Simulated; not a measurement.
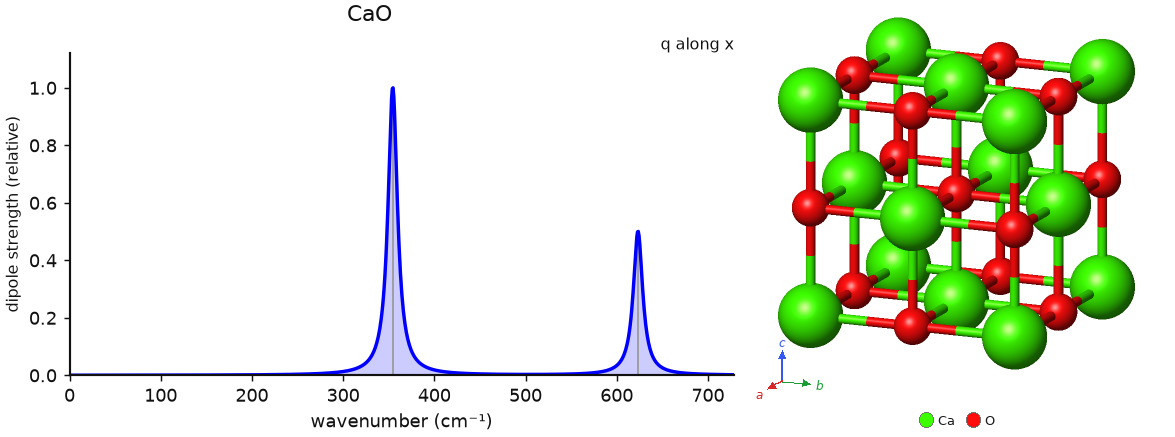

Computed with an electronic-structure code: optical phonons of an insulator on the approach to the zone centre along x, y and z with the field of polar modes, imaginary frequencies are negative; plane waves with PAW datasets. Level: PBE, no spin polarisation.

wave cutoff 420 eV; k mesh 8×8×8; occupations fixed; pressure 20 GPa.

Starting cell:
```cif
data_structure
_symmetry_space_group_name_H-M 'P 1'
_symmetry_Int_Tables_number 1
_cell_length_a 3.2602
_cell_length_b 3.2602
_cell_length_c 3.2602
_cell_angle_alpha 60.000
_cell_angle_beta 60.000
_cell_angle_gamma 60.000
_cell_volume 24.50
loop_
_atom_site_label
_atom_site_type_symbol
_atom_site_fract_x
_atom_site_fract_y
_atom_site_fract_z
_atom_site_occupancy
Ca1 Ca 0.00000 0.00000 0.00000 1
O1 O 0.50000 0.50000 0.50000 1
```

Caption: Polar optical modes, transverse and longitudinal, approaching the zone centre along x for CaO, space group Fm-3m (No. 225). Lines are broadened by Lorentzians of 12 cm⁻¹ full width; the spectrum is scaled to its strongest line. The conventional cell is drawn beside the plot.

The transverse (TO, twofold) lines lie at 354.4 and the longitudinal (LO) ones at 623.3 cm⁻¹, the same along x, y and z by the cubic symmetry.

Input of the run:
```
crystal:
  lattice:
    - [0.0, 2.3053444473, 2.3053444473]
    - [2.3053444473, 0.0, 2.3053444473]
    - [2.3053444473, 2.3053444473, 0.0]
  atoms:
    - { symbol: Ca, position: [0.0, 0.0, 0.0] }
    - { symbol: O, position: [0.5, 0.5, 0.5] }
basis:
  ecutwfc: 420
kpoints:
  mp_grid: { grid: [8, 8, 8] }
hamiltonian:
  xc: pbe
scf:
  occupations: { method: fixed }
output:
  eigenvalues: true
phonons:
  method: dfpt
  dielectric: true
  rigid_motions: translations
  eigenvectors: true
```

Launched with:
```bash
dft run input.yaml --threads 1 --pin off --max-ram 1228MiB --backend cpu --events-out ev --progress --plain --runs-dir out
```

Cost: the PBE phonon run behind this took 14 s of wall time on one thread (processor not recorded). The program was a development build.
